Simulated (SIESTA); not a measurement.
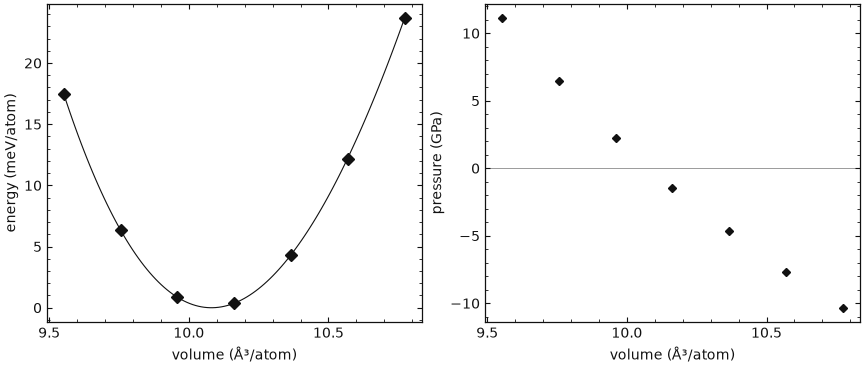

How it was computed, with SIESTA 5.4.2: DFT in numerical atomic orbitals with pseudopotentials, no spin polarisation; energies at scaled volumes of the given cell, shape and fractions fixed, counted from the fit's minimum, third-order Birch-Murnaghan fit. Level: PBEsol.

k mesh 10×10×5; occupations Fermi–Dirac; smearing width 0.05 eV; potentials PseudoDojo 0.4 standard, converted to PSML, two zetas on semicore shells; program settings basis DZP, mesh cutoff 800 Ry.

Cell as given: a = 2.904 Å, b = 2.904 Å, c = 5.132 Å, α = 97.78°, β = 97.78°, γ = 72.32°; 4 atoms.

Energy and pressure against volume for CuO, space group Cc (No. 9).

A third-order Birch–Murnaghan fit gives V0 = 10.08 Å³/atom, B0 = 182 GPa and B′ = 4.8. The energy is 17.45 meV/atom at volume 9.55 Å³/atom and 23.64 meV/atom at 10.77 Å³/atom; the lowest computed point is at volume 10.16 Å³/atom (0.39 meV/atom), and no other minimum shows. The pressure falls from 11.11 GPa at volume 9.55 Å³/atom to −10.33 GPa at 10.77 Å³/atom, and changes sign near 10.08 Å³/atom.

Keep in mind: mulliken charges mean little with such far-reaching orbitals; short basis over semicore shells; the atomic fractions, and in a volume scan the shape, are frozen while scaling, which makes layered, chain and framework solids too stiff.

Run time: a run of the PBEsol equation of state behind this (4 atoms in its input) took 10 min (wall time) on one thread of Intel Xeon Platinum 8259CL (Skylake/Cascade Lake). The host was shared with other jobs.
